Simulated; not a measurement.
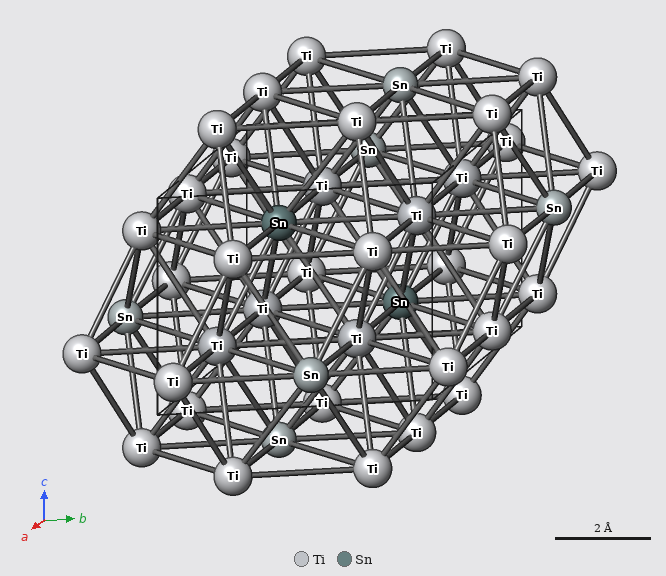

The image is a ball-and-stick drawing of a crystal, viewed slightly off an axis. One conventional unit cell is outlined, and atoms on its boundary appear in each equivalent place. Atoms just outside the outline that bond to atoms inside are added, in fainter colours.

Ti3Sn, space group P6_3/mmc (No. 194), a = 5.917 Å, b = 5.917 Å, c = 4.760 Å, α = 90.00°, β = 90.00°, γ = 120.00°. The cell started as a structure listed in the Materials Project. Earlier steps of the study may have refined or changed the cell and positions. It was run through an electronic-structure code as a DFT input.

This one geometry was computed with an electronic-structure code (DFT, plane waves, PAW) at four levels of theory: PBE, r2SCAN, PBE with spin-orbit coupling and PBEsol.

Which level gives the highest pressure at this volume, and what does that say about its equilibrium volume?

Answer. Highest: PBE (0.0 GPa) and PBE with spin-orbit coupling (0.0 GPa), which points to the largest equilibrium volume. Lowest, with the smallest volume: PBEsol (-4.5 GPa). Levels within 0.5 GPa of each other can't be told apart.

How does the band gap change with the level of theory?

Answer. All levels give a metal.

Collect the results in a table.

Answer.
| level | cutoff (eV) | k-mesh of the run's cell | gap (eV) | pressure (GPa) |
| --- | --- | --- | --- | --- |
| PBE | 420 | 6×6×8 | metal | 0.0 |
| r2SCAN | 500 | 6×6×8 | metal | -1.4 |
| PBE with spin-orbit coupling | 420 | 6×6×8 | metal | 0.0 |
| PBEsol | 420 | 6×6×8 | metal | -4.5 |

Gaps are taken on the k-mesh, the band path or extra points of each run.

Wall time of the runs with 8 atoms in the input: PBEsol single point, 58 s; PBE single point, 61 s; r2SCAN single point, 89 s; PBE single point with spin-orbit coupling, 4.2 min. They ran on 2 threads of Arm Neoverse V2. Launch command: `dft run input.yaml --threads 2 --pin off --max-ram 5120MiB --backend cpu --events-out ev --progress --plain --runs-dir out`. The times give a sense of scale, and aren't a controlled comparison. The hosts were shared, and the program was a development build.
